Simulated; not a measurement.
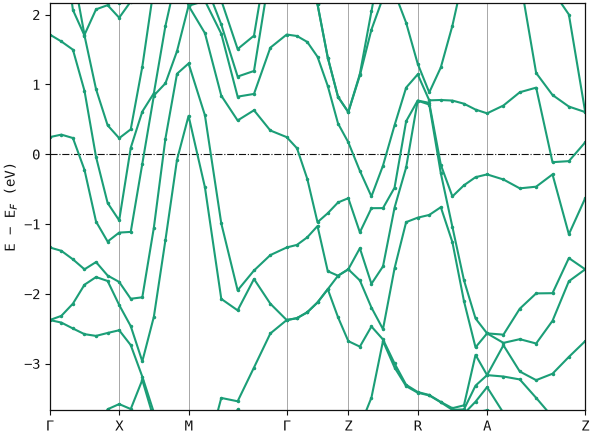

Band structure. Energies are counted from the Fermi level. The path runs straight from each named point to the next. The path has few k points, so lines between them are rough.

What lattice type does the k path imply?

Answer. A primitive tetragonal lattice: the path Γ–X–M–Γ–Z–R–A–Z runs through the special points of its Brillouin zone.

Structure: NbRu, space group P4/mmm, 2 atoms in the cell; a = 3.000 Å, c = 3.380 Å (tetragonal axes).

Level of theory: PBEsol, all-electron LAPW, no spin polarisation, no spin-orbit coupling, 7×7×6 k mesh, Fermi-Dirac smearing of 0.05 eV.

Metal, semiconductor or insulator?

Answer. A metal: bands cross the Fermi level along this path.

The k mesh is thin for a metal, so its Fermi level is uncertain. The cell is at 5 GPa in this functional. Bands are joined in order of energy, so crossings between the computed points show as kinks or gaps.

Time and hardware: the PBEsol band structure behind this (2 atoms in its input) took 6.7 s of wall time on one thread of AMD EPYC 9R45 (Zen 5), with a peak memory of 0.38 GiB. The host was shared, so the time is rough. The program was a development build.
